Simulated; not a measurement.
## Band-structure calculation, with input and output: BaLa$_{2}$ZnO$_{5}$ (part 2 of 2)

Continued. System: BaLa$_{2}$ZnO$_{5}$ (I4/mcm, 18 atoms in the cell). Method: DFT LDA, scalar-relativistic, plane waves, PAW, no spin polarisation; cutoff 420 eV, 6×6×6 k-mesh, Gaussian smearing of 0.02 eV. The structure derives from an entry of the Crystallography Open Database.

Geometry of the input (Å; fractional positions):
```
-3.3871  3.3871  5.6909
3.3871  -3.3871  5.6909
3.3871  3.3871  -5.6909
Ba 0.2500  0.2500  0.0000
Ba 0.7500  0.7500  0.0000
La 0.6727  0.1727  0.8454
La 0.1727  0.3273  0.5000
La 0.3273  0.8273  0.1546
La 0.8273  0.6727  0.5000
Zn 0.7500  0.2500  0.5000
Zn 0.2500  0.7500  0.5000
O  0.9877  0.4877  0.2072
O  0.4877  0.2805  0.5000
O  0.2805  0.7805  0.7928
O  0.7805  0.9877  0.5000
O  0.5123  0.7195  0.5000
O  0.0123  0.5123  0.7928
O  0.2195  0.0123  0.5000
O  0.7195  0.2195  0.2072
O  0.0000  0.0000  0.0000
O  0.5000  0.5000  0.0000
```

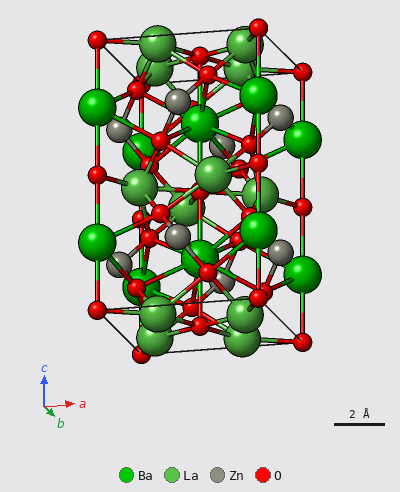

The structure as given in the input (ball-and-stick view of the cell 2 times as large as that of the calculation, set on its symmetry axes, seen at an oblique angle).

Output, continued
```
  k-point 1: bands = ["-19.5379", "-19.3061", "-19.2469", "-19.1992", "-14.7473", "-14.7280", "-7.1425", "-6.7257", "-6.5113", "-6.4611", "-6.3668", "-6.0646", "-5.9943", "-5.9390", "-5.8107", "-5.0500", "-3.3019", "-3.2531", "-3.0074", "-2.6543", "-2.6022", "-2.5617", "-2.5202", "-2.4560", "-2.2641", "-2.1653", "-1.8711", "-1.5544", "-0.0246", "0.0185", "0.0316", "0.0349", "0.1061", "0.2639", "5.2990", "5.3200", "5.3704", "5.3801", "5.4053", "5.4216", "5.4318", "5.4491", "5.4721", "5.4929", "6.1617", "6.3782", "7.0860", "7.1806", "7.4079", "7.4393", "7.5896", "7.7904", "7.9116", "8.3218", "8.3965", "8.5958", "8.6860", "8.7014", "8.9291", "8.9912", "8.9974", "9.1278", "9.3280", "9.3611", "9.4193", "9.5807", "9.7888", "9.7903", "9.9763", "10.0195", "10.0957", "10.1041", "10.2885", "10.5291", "14.1119", "14.6903", "14.7918", "14.8331", "14.8357", "15.1014", "15.1932", "15.2477", "15.2664", "15.2854", "15.3157", "15.3628", "15.4633", "15.4932", "15.5147", "15.5537", "15.6350", "15.6629", "15.6647", "15.7204", "15.7474", "15.7752", "15.7959", "15.7980", "15.8044", "15.8437", "15.9114", "15.9258", "15.9280", "15.9492", "16.0423", "16.0584", "16.1386", "16.2541", "16.3786", "16.3805", "16.4126", "16.8253", "17.1653", "17.5856", "17.6161", "17.8575", "18.0313", "18.1634", "18.3286"]
  k-point 2: bands = ["-19.4567", "-19.3688", "-19.2518", "-19.2182", "-14.7421", "-14.7357", "-6.9287", "-6.6043", "-6.5832", "-6.5618", "-6.5217", "-6.2192", "-6.0009", "-5.8294", "-5.5332", "-5.1649", "-3.1724", "-3.0531", "-2.9998", "-2.9192", "-2.8857", "-2.6543", "-2.5137", "-2.3259", "-2.3240", "-2.1628", "-1.8271", "-1.6609", "-0.0615", "-0.0305", "-0.0138", "0.1030", "0.1222", "0.3098", "5.2105", "5.2191", "5.3035", "5.3223", "5.3912", "5.4089", "5.4924", "5.5021", "5.5068", "5.5247", "6.3053", "6.3469", "7.2724", "7.5072", "7.5244", "7.6194", "7.7357", "8.0164", "8.2511", "8.2907", "8.3937", "8.4900", "8.6257", "8.7618", "8.7798", "8.8885", "8.9658", "9.0329", "9.1926", "9.4431", "9.5366", "9.5593", "9.5888", "9.5993", "9.8173", "9.9544", "10.0239", "10.0282", "10.2865", "10.3608", "14.1879", "14.6114", "14.8107", "14.8451", "15.0137", "15.1093", "15.1289", "15.2367", "15.2994", "15.3553", "15.3983", "15.3983", "15.4874", "15.5059", "15.5532", "15.5532", "15.6134", "15.6719", "15.6742", "15.6997", "15.7391", "15.7783", "15.8163", "15.8494", "15.8513", "15.8574", "15.9082", "15.9487", "15.9736", "15.9965", "16.1022", "16.1963", "16.2009", "16.2830", "16.4965", "16.6298", "16.6454", "16.8566", "17.2598", "17.3430", "17.4439", "17.6782", "17.7707", "17.8708", "18.3507"]
  k-point 29: bands = ["-19.5672", "-19.2450", "-19.2450", "-19.2283", "-14.7572", "-14.7300", "-7.3338", "-6.9464", "-6.4074", "-6.4074", "-6.2457", "-5.9262", "-5.9262", "-5.8007", "-5.6846", "-5.0931", "-3.3268", "-3.0852", "-2.9714", "-2.9714", "-2.7191", "-2.7191", "-2.5028", "-2.4217", "-2.2688", "-2.2688", "-1.8557", "-1.4356", "-0.2256", "0.0271", "0.0271", "0.0861", "0.0861", "0.3808", "5.0663", "5.1762", "5.1762", "5.2183", "5.2183", "5.2311", "5.2489", "5.2786", "5.3987", "5.4454", "6.2478", "6.2753", "7.5301", "7.5301", "8.1805", "8.1805", "8.2318", "8.2410", "8.2683", "8.4380", "8.4703", "8.6611", "8.9186", "8.9339", "8.9339", "8.9459", "9.0726", "9.1533", "9.1533", "9.1795", "9.2776", "9.2776", "9.3323", "9.6345", "9.6345", "9.8091", "9.8091", "10.2116", "10.2250", "10.2250", "13.5982", "14.8426", "14.9737", "15.1831", "15.1889", "15.1889", "15.1981", "15.2094", "15.2094", "15.2818", "15.3841", "15.3841", "15.4692", "15.4692", "15.4715", "15.5415", "15.5775", "15.5776", "15.6706", "15.6945", "15.6945", "15.7202", "15.7202", "15.7308", "15.7473", "15.7609", "15.9277", "16.0451", "16.0451", "16.1323", "16.1374", "16.1374", "16.3612", "16.8960", "16.9107", "17.0634", "17.0634", "17.2566", "17.5546", "17.5647", "17.7006", "17.7339", "17.7339", "18.1816", "18.1816"]
--- Löwdin populations: 18 sites ---
  site symbol       q [e]
     0     Ba      8.1850
     1     Ba      8.1850
     2     La     10.3573
     3     La     10.3573
     4     La     10.3573
     5     La     10.3573
     6     Zn     10.5359
     7     Zn     10.5359
     8      O      6.8254
     9      O      6.8254
    10      O      6.8254
    11      O      6.8254
    12      O      6.8254
    13      O      6.8254
    14      O      6.8254
    15      O      6.8254
    16      O      6.6734
    17      O      6.6734
  spilling = 0.007968 (of n_electrons = 148.000000)
```

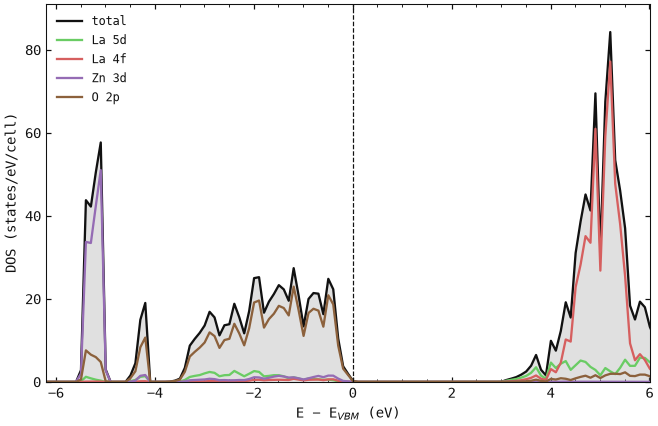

Density of states (projected on Löwdin-orthogonalised atomic shells), with energies from the valence-band top. There is a gap of 3.02 eV on the k-point mesh.

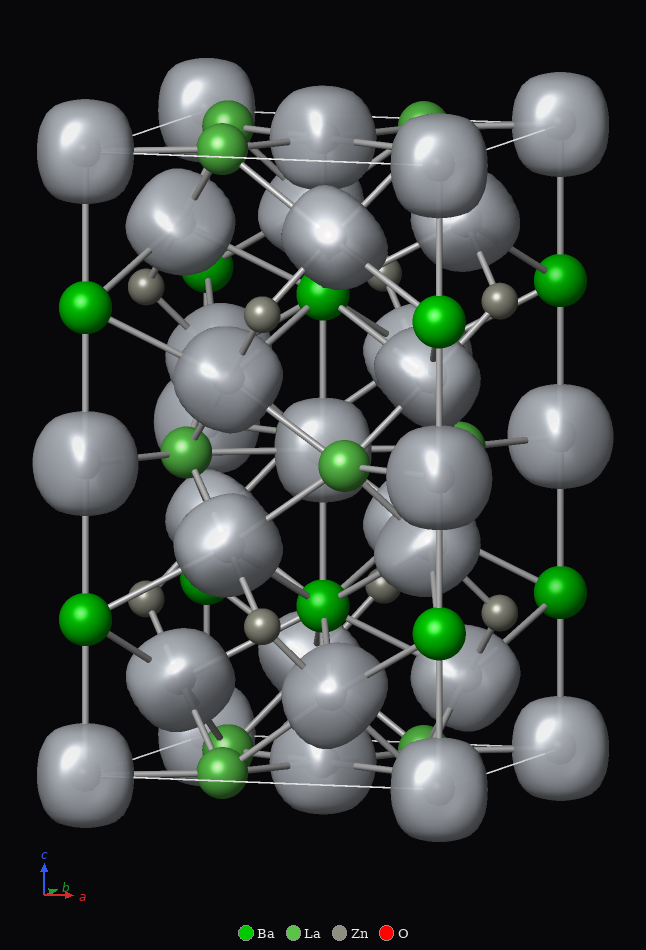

Isosurface of the ELF at 0.6 (grey), seen slightly off an axis. Only the valence region is drawn (cores and ρ < 0.01 e/Å³ removed). Sticks mark near contacts. The outline is the cell set on symmetry axes. Profiles from the grid: Zn–O (1.93 Å): the ELF is about 0.25 at the midpoint. La–O (2.31 Å): the ELF is about 0.30 at the midpoint. In a PAW calculation such maps are meaningful between the atoms, not at the nuclei.

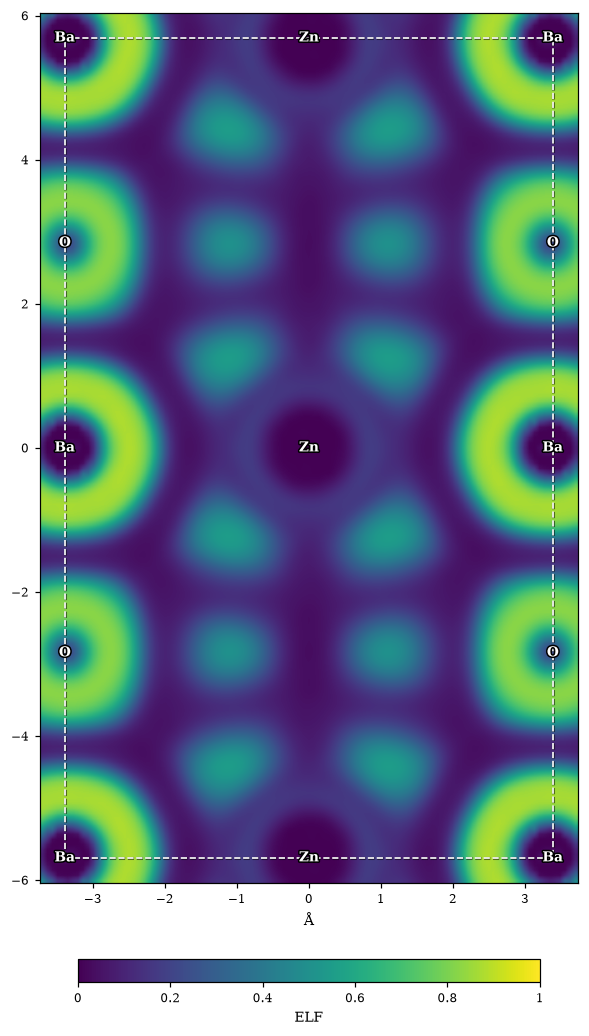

Electron localisation function on the (010) plane of the conventional cell. The strong features right at Ba lie inside the PAW spheres (semicore, d or f shells) and say nothing about bonding.

Timing: the LDA single point behind this (18 atoms in its input) took 28 s (wall time) on 4 threads of AMD EPYC 9R45 (Zen 5), with a peak memory of 2.2 GiB. Launch command: `dft run input.yaml --threads 4 --pin off --max-ram 10240MiB --backend cpu --events-out ev --progress --plain --runs-dir out`. The host was shared, so the time is rough. The program was a development build.
